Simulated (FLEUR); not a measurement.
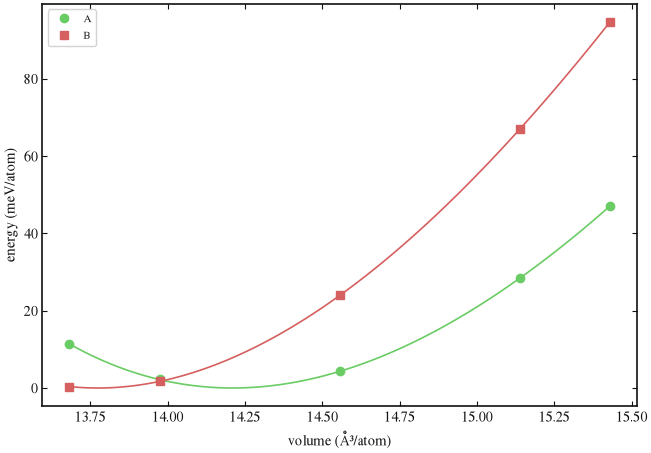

Plotted: energy against volume, with one curve for each functional, for CuAu (space group P4/mmm). The labels are replaced by letters. In alphabetical order the cases are: LDA; SCAN.

Computed with FLEUR MaX-R8.1 (later development tree): all-electron LAPW DFT, no spin polarisation; energies at scaled volumes of the given cell, shape and fractions fixed, counted from the fit's minimum, third-order Birch-Murnaghan fit. All runs: no spin polarisation.

```csv
setting,value
k mesh,9×9×7
occupations,Fermi–Dirac
smearing width,0.05 eV
potentials,all electron
```

Which letter stands for which functional?

A: SCAN; B: LDA.

Caveats: spin-orbit coupling left out, heavy elements; the atomic fractions, and in a volume scan the shape, are frozen while scaling, which makes layered, chain and framework solids too stiff.
